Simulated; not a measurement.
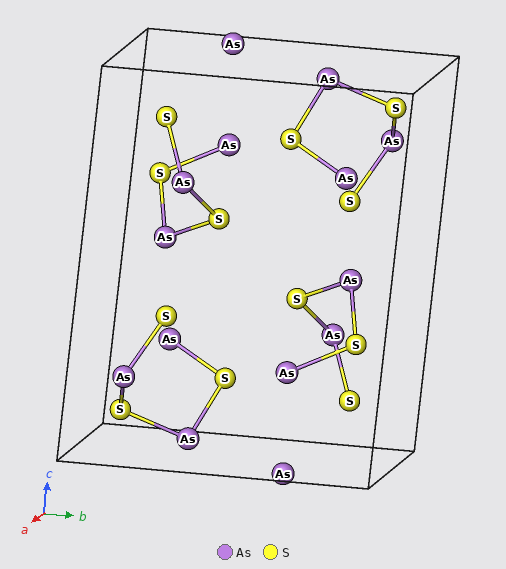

The figure gives a ball-and-stick picture of the atoms, viewed slightly off an axis. The frame is the conventional unit cell; atoms at its boundary are shown with their periodic copies.

The lattice constants are a = 4.47 Å, b = 10.04 Å, c = 12.20 Å, α = 90.00°, β = 110.99°, γ = 90.00°.

The composition is As2S3.

Determine the space group.

P2_1/c (No. 14), with As on 4e, As on 4e, S on 4e, S on 4e and S on 4e.

What is the coordination of S?

Each S has two As in a bent arrangement at about 2.3 Å.

What is the topology of the bonding, in broad terms?

The contacts within bonding distance build As2S3 layers parallel to (010).

The model was built from a structure listed in the Materials Project. The atoms were relaxed in a fixed cell with DFT, PBE, plane-wave PAW, scalar-relativistic.

Cost: the run behind this (20 atoms in its input) took 3.7 min of wall time on one thread (processor not recorded). The program was a development build.
